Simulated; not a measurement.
## LaGa17N18: geometry relaxation (part 3 of 3)

The same run, continued: LaGa17N18 (defect cell, 36 atoms in the cell); DFT PBE, scalar-relativistic, plane waves, PAW, no spin polarisation; cutoff 420 eV, 2×2×2 k-mesh, Gaussian smearing of 0.02 eV. The structure derives from a Materials Project entry. It belongs to a series of runs on one base structure; here: La_Ga, charge +0, atoms relaxed at the host's cell.

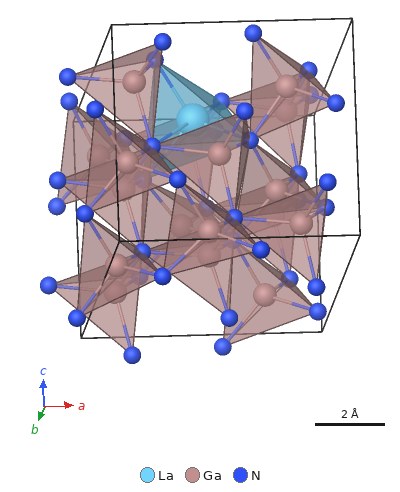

Fig. 1: The geometry at step 5 of the log (polyhedral view of the cell of the calculation, seen at an oblique angle; polyhedra are completed across the faces of the cell).

**Trajectory as extended XYZ, continued**
```
36
Lattice="4.8275 2.7872 5.2431 -4.8275 2.7872 5.2431 0.0000 -5.5744 5.2431" Properties=species:S:1:pos:R:3:forces:R:3 step=3 energy=-77489.00302
La    0.0000   -1.8581    7.8751    0.0000   0.0000  -0.0288
Ga   -1.6468    0.9553    7.8525   -0.0310  -0.0333  -0.0046
Ga    3.2599   -1.8387    7.8525   -0.0133   0.0435  -0.0046
Ga    1.6131    0.8833    2.6094   -0.0443  -0.0102  -0.0046
Ga    1.6468    0.9553    7.8525    0.0310  -0.0333  -0.0046
Ga   -3.2599   -1.8387    7.8525    0.0133   0.0435  -0.0046
Ga    0.0000    3.7162    7.8515    0.0000   0.0000  -0.0985
Ga    0.0000   -1.8581    2.6176    0.0000   0.0000  -0.0736
Ga   -1.6131    0.8833    2.6094    0.0443  -0.0102  -0.0046
Ga   -1.6369   -0.9130   10.5588    0.0129  -0.0074   0.0658
Ga    1.6568   -0.9015    5.1760    0.0380   0.0219   0.0830
Ga    1.6369   -0.9130   10.5588   -0.0129  -0.0074   0.0658
Ga    0.0000    1.8261    5.3157    0.0000   0.0149   0.0658
Ga    0.0000    1.8581   10.4815    0.0000   0.0463  -0.0629
Ga    0.0000   -3.7713    5.1760    0.0000  -0.0439   0.0830
Ga    3.2183    1.8581    5.2384    0.0401  -0.0231  -0.0629
Ga   -1.6568   -0.9015    5.1760   -0.0380   0.0219   0.0830
Ga   -3.2183    1.8581    5.2384   -0.0401  -0.0231  -0.0629
N     0.0000   -1.8581   10.1715    0.0000   0.0000   0.1886
N    -1.5899    0.9091    9.8159    0.0038  -0.0618  -0.0730
N     3.1914   -1.8648    9.8159   -0.0554   0.0276  -0.0730
N     1.6015    0.9557    4.5728   -0.0516   0.0341  -0.0730
N     1.5899    0.9091    9.8159   -0.0038  -0.0618  -0.0730
N    -3.1914   -1.8648    9.8159    0.0554   0.0276  -0.0730
N     0.0000    3.7162    9.8293    0.0000   0.0000   0.0960
N     0.0000   -1.8581    4.6210    0.0000   0.0000   0.0907
N    -1.6015    0.9557    4.5728    0.0516   0.0341  -0.0730
N    -1.8503   -0.7898    7.0846   -0.0546   0.0315  -0.1024
N    -3.2267    1.8533    7.2091    0.0720   0.0416   0.0595
N     1.8503   -0.7898    7.0846    0.0546   0.0315  -0.1024
N     0.0000   -3.9947    7.0846    0.0000  -0.0630  -0.1024
N     0.0000    1.8313    7.2658    0.0000  -0.1028   0.0539
N     0.0000    1.8678   12.4522    0.0000  -0.0832   0.0595
N    -1.6324   -0.9156   12.5089   -0.0891   0.0514   0.0539
N     3.2267    1.8533    7.2091   -0.0720   0.0416   0.0595
N     1.6324   -0.9156   12.5089    0.0891   0.0514   0.0539
36
Lattice="4.8275 2.7872 5.2431 -4.8275 2.7872 5.2431 0.0000 -5.5744 5.2431" Properties=species:S:1:pos:R:3:forces:R:3 step=4 energy=-77489.01539
La    0.0000   -1.8581    7.8842    0.0000   0.0000   0.0020
Ga   -1.6495    0.9499    7.8512   -0.0203   0.0068   0.0124
Ga    3.2566   -1.8336    7.8512    0.0161   0.0142   0.0124
Ga    1.6071    0.8837    2.6081   -0.0042  -0.0210   0.0124
Ga    1.6495    0.9499    7.8512    0.0203   0.0068   0.0124
Ga   -3.2566   -1.8336    7.8512   -0.0161   0.0142   0.0124
Ga    0.0000    3.7162    7.8478    0.0000   0.0000  -0.0654
Ga    0.0000   -1.8581    2.6122    0.0000   0.0000  -0.0169
Ga   -1.6071    0.8837    2.6081    0.0042  -0.0210   0.0124
Ga   -1.6378   -0.9125   10.5702   -0.0023   0.0013   0.0151
Ga    1.6596   -0.8999    5.1726   -0.0170  -0.0098   0.0245
Ga    1.6378   -0.9125   10.5702    0.0023   0.0013   0.0151
Ga    0.0000    1.8251    5.3271    0.0000  -0.0026   0.0151
Ga    0.0000    1.8568   10.4758    0.0000   0.0188  -0.0432
Ga    0.0000   -3.7745    5.1726    0.0000   0.0196   0.0245
Ga    3.2172    1.8588    5.2327    0.0162  -0.0094  -0.0432
Ga   -1.6596   -0.8999    5.1726    0.0170  -0.0098   0.0245
Ga   -3.2172    1.8588    5.2327   -0.0162  -0.0094  -0.0432
N     0.0000   -1.8581   10.1951    0.0000   0.0000   0.0263
N    -1.5898    0.9029    9.8119    0.0035  -0.0125  -0.0176
N     3.1860   -1.8618    9.8119   -0.0125   0.0032  -0.0176
N     1.5962    0.9589    4.5688   -0.0091   0.0093  -0.0176
N     1.5898    0.9029    9.8119   -0.0035  -0.0125  -0.0176
N    -3.1860   -1.8618    9.8119    0.0125   0.0032  -0.0176
N     0.0000    3.7162    9.8295    0.0000   0.0000   0.0642
N     0.0000   -1.8581    4.6228    0.0000   0.0000   0.0110
N    -1.5962    0.9589    4.5688    0.0091   0.0093  -0.0176
N    -1.8515   -0.7892    7.0762    0.0326  -0.0188  -0.0204
N    -3.2236    1.8551    7.2074    0.0252   0.0146   0.0214
N     1.8515   -0.7892    7.0762   -0.0326  -0.0188  -0.0204
N     0.0000   -3.9960    7.0762    0.0000   0.0377  -0.0204
N     0.0000    1.8228    7.2755    0.0000  -0.0169   0.0057
N     0.0000    1.8642   12.4505    0.0000  -0.0291   0.0214
N    -1.6398   -0.9114   12.5186   -0.0146   0.0084   0.0057
N     3.2236    1.8551    7.2074   -0.0252   0.0146   0.0214
N     1.6398   -0.9114   12.5186    0.0146   0.0084   0.0057
36
Lattice="4.8275 2.7872 5.2431 -4.8275 2.7872 5.2431 0.0000 -5.5744 5.2431" Properties=species:S:1:pos:R:3:forces:R:3 step=5 energy=-77489.01723
La    0.0000   -1.8581    7.8967    0.0000   0.0000   0.0484
Ga   -1.6523    0.9486    7.8514    0.0006   0.0026   0.0015
Ga    3.2568   -1.8305    7.8514    0.0020  -0.0018   0.0015
Ga    1.6045    0.8820    2.6083    0.0026  -0.0008   0.0015
Ga    1.6523    0.9486    7.8514   -0.0006   0.0026   0.0015
Ga   -3.2568   -1.8305    7.8514   -0.0020  -0.0018   0.0015
Ga    0.0000    3.7162    7.8396    0.0000   0.0000  -0.0166
Ga    0.0000   -1.8581    2.6052    0.0000   0.0000  -0.0065
Ga   -1.6045    0.8820    2.6083   -0.0026  -0.0008   0.0015
Ga   -1.6403   -0.9111   10.5755    0.0073  -0.0042   0.0003
Ga    1.6566   -0.9017    5.1740   -0.0028  -0.0016  -0.0012
Ga    1.6403   -0.9111   10.5755   -0.0073  -0.0042   0.0003
Ga    0.0000    1.8221    5.3324    0.0000   0.0084   0.0003
Ga    0.0000    1.8569   10.4684    0.0000   0.0020  -0.0010
Ga    0.0000   -3.7710    5.1740    0.0000   0.0032  -0.0012
Ga    3.2173    1.8587    5.2253    0.0017  -0.0010  -0.0010
Ga   -1.6566   -0.9017    5.1740    0.0028  -0.0016  -0.0012
Ga   -3.2173    1.8587    5.2253   -0.0017  -0.0010  -0.0010
N     0.0000   -1.8581   10.2120    0.0000   0.0000  -0.0204
N    -1.5914    0.9016    9.8109   -0.0029  -0.0003  -0.0001
N     3.1857   -1.8598    9.8109    0.0012   0.0026  -0.0001
N     1.5943    0.9582    4.5678   -0.0017  -0.0024  -0.0001
N     1.5914    0.9016    9.8109    0.0029  -0.0003  -0.0001
N    -3.1857   -1.8598    9.8109   -0.0012   0.0026  -0.0001
N     0.0000    3.7162    9.8276    0.0000   0.0000   0.0086
N     0.0000   -1.8581    4.6160    0.0000   0.0000   0.0273
N    -1.5943    0.9582    4.5678    0.0017  -0.0024  -0.0001
N    -1.8458   -0.7925    7.0770   -0.0051   0.0030  -0.0188
N    -3.2222    1.8559    7.2031   -0.0007  -0.0004   0.0060
N     1.8458   -0.7925    7.0770    0.0051   0.0030  -0.0188
N     0.0000   -3.9895    7.0770    0.0000  -0.0059  -0.0188
N     0.0000    1.8185    7.2796    0.0000   0.0039  -0.0016
N     0.0000    1.8625   12.4462    0.0000   0.0008   0.0060
N    -1.6435   -0.9093   12.5227    0.0034  -0.0020  -0.0016
N     3.2222    1.8559    7.2031    0.0007  -0.0004   0.0060
N     1.6435   -0.9093   12.5227   -0.0034  -0.0020  -0.0016
36
Lattice="4.8275 2.7872 5.2431 -4.8275 2.7872 5.2431 0.0000 -5.5744 5.2431" Properties=species:S:1:pos:R:3:forces:R:3 step=6 energy=-77489.01726
La    0.0000   -1.8581    7.8970    0.0000   0.0000   0.0189
Ga   -1.6519    0.9484    7.8512   -0.0022  -0.0032   0.0007
Ga    3.2565   -1.8308    7.8512   -0.0017   0.0035   0.0007
Ga    1.6046    0.8824    2.6081   -0.0039  -0.0003   0.0007
Ga    1.6519    0.9484    7.8512    0.0022  -0.0032   0.0007
Ga   -3.2565   -1.8308    7.8512    0.0017   0.0035   0.0007
Ga    0.0000    3.7162    7.8379    0.0000   0.0000   0.0166
Ga    0.0000   -1.8581    2.6071    0.0000   0.0000   0.0019
Ga   -1.6046    0.8824    2.6081    0.0039  -0.0003   0.0007
Ga   -1.6396   -0.9115   10.5753   -0.0098   0.0057  -0.0037
Ga    1.6565   -0.9018    5.1732    0.0044   0.0026   0.0036
Ga    1.6396   -0.9115   10.5753    0.0098   0.0057  -0.0037
Ga    0.0000    1.8230    5.3322    0.0000  -0.0113  -0.0037
Ga    0.0000    1.8571   10.4691    0.0000   0.0026  -0.0009
Ga    0.0000   -3.7709    5.1732    0.0000  -0.0051   0.0036
Ga    3.2175    1.8586    5.2260    0.0022  -0.0013  -0.0009
Ga   -1.6565   -0.9018    5.1732   -0.0044   0.0026   0.0036
Ga   -3.2175    1.8586    5.2260   -0.0022  -0.0013  -0.0009
N     0.0000   -1.8581   10.2113    0.0000   0.0000  -0.0122
N    -1.5913    0.9013    9.8106    0.0015  -0.0001   0.0027
N     3.1853   -1.8597    9.8106   -0.0008  -0.0012   0.0027
N     1.5941    0.9585    4.5675    0.0006   0.0013   0.0027
N     1.5913    0.9013    9.8106   -0.0015  -0.0001   0.0027
N    -3.1853   -1.8597    9.8106    0.0008  -0.0012   0.0027
N     0.0000    3.7162    9.8282    0.0000   0.0000  -0.0066
N     0.0000   -1.8581    4.6207    0.0000   0.0000  -0.0299
N    -1.5941    0.9585    4.5675   -0.0006   0.0013   0.0027
N    -1.8458   -0.7925    7.0753   -0.0068   0.0039   0.0058
N    -3.2224    1.8558    7.2048    0.0014   0.0008  -0.0069
N     1.8458   -0.7925    7.0753    0.0068   0.0039   0.0058
N     0.0000   -3.9894    7.0753    0.0000  -0.0078   0.0058
N     0.0000    1.8189    7.2791    0.0000   0.0006  -0.0008
N     0.0000    1.8628   12.4479    0.0000  -0.0017  -0.0069
N    -1.6431   -0.9095   12.5222    0.0005  -0.0003  -0.0008
N     3.2224    1.8558    7.2048   -0.0014   0.0008  -0.0069
N     1.6431   -0.9095   12.5222   -0.0005  -0.0003  -0.0008
```

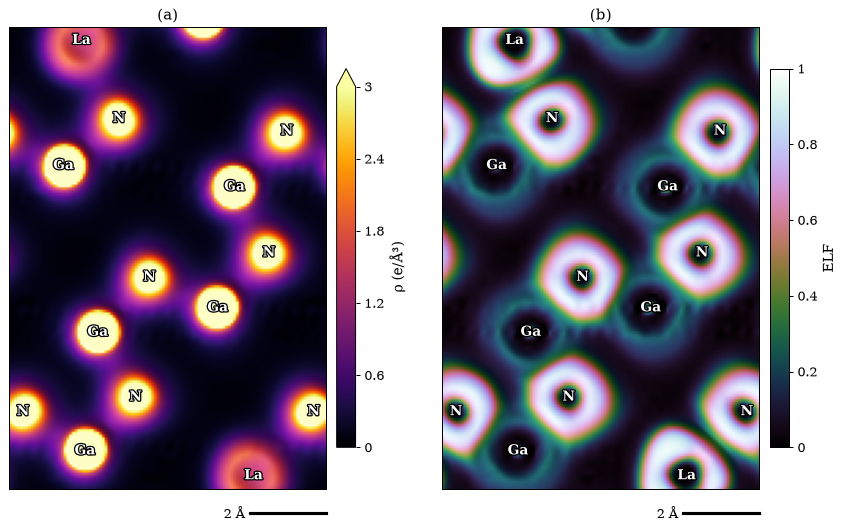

Fig. 2: (a) valence pseudo-density; (b) ELF on the (101̄) plane of the calculation cell. Atoms in the plane: La, Ga and N. Ga–N (1.93 Å): ρ at the midpoint is about 0.76 e/Å³; the ELF is about 0.45 at the midpoint. La–N (2.28 Å): ρ at the midpoint is about 0.66 e/Å³; the ELF peaks at about 0.85 in the valence shell of N, 0.6 Å from its nucleus, and drops to about 0.35 between the two atoms. Ga–N (1.98 Å): ρ is about 0.7 e/Å³ halfway; the ELF is about 0.45 at the midpoint. Ga–N (2.01 Å): the density is about 0.66 e/Å³ at the midpoint; the ELF is about 0.45 at the midpoint. The density dies away to nearly zero in the voids. The strong features right at La lie inside the PAW spheres (semicore, d or f shells) and say nothing about bonding. The fields are those of the smooth PAW valence density.

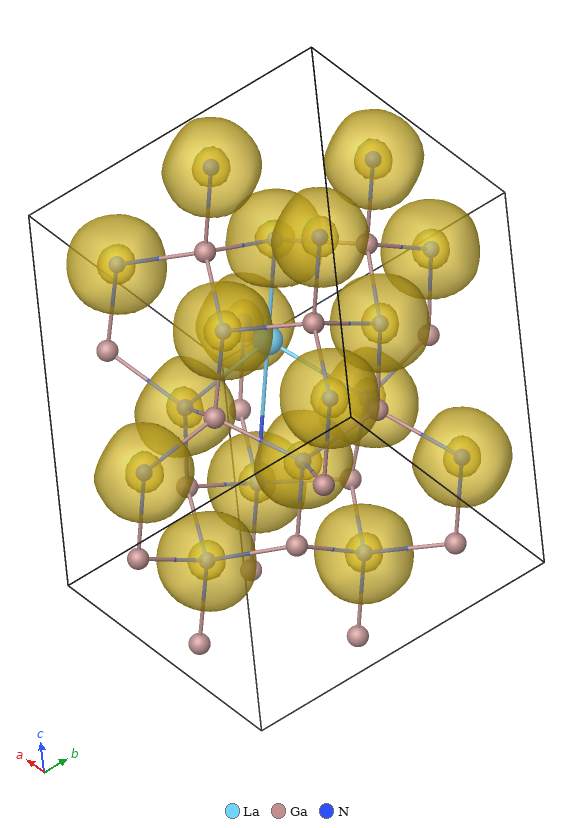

Fig. 3: Isosurface of the ELF at 0.6 (yellow), seen at an oblique angle. Only the valence region is drawn (cores and ρ < 0.01 e/Å³ removed). Sticks mark near contacts. The outline is the calculation cell. Profiles from the grid: Ga–N (1.91 Å): the ELF is about 0.45 at the midpoint. La–N (2.28 Å): the ELF peaks at about 0.85 in the valence shell of N, 0.6 Å from its nucleus, and drops to about 0.35 between the two atoms.

**Key numbers**

```csv
quantity,value
outcome,converged
electrons treated,322
free energy,−77489.0173 eV
Fermi energy,11.313 eV
gap on the k-point mesh,2.92 eV
final volume,423.28 Å³
largest force (length of the vector) at the end,0.030 eV/Å
wall time,35 s (CPU time 4.3 min)
peak memory,1.1 GiB
```

Hardware used: 8 threads of Arm Neoverse V1. The machine was shared, and the program was a development build.
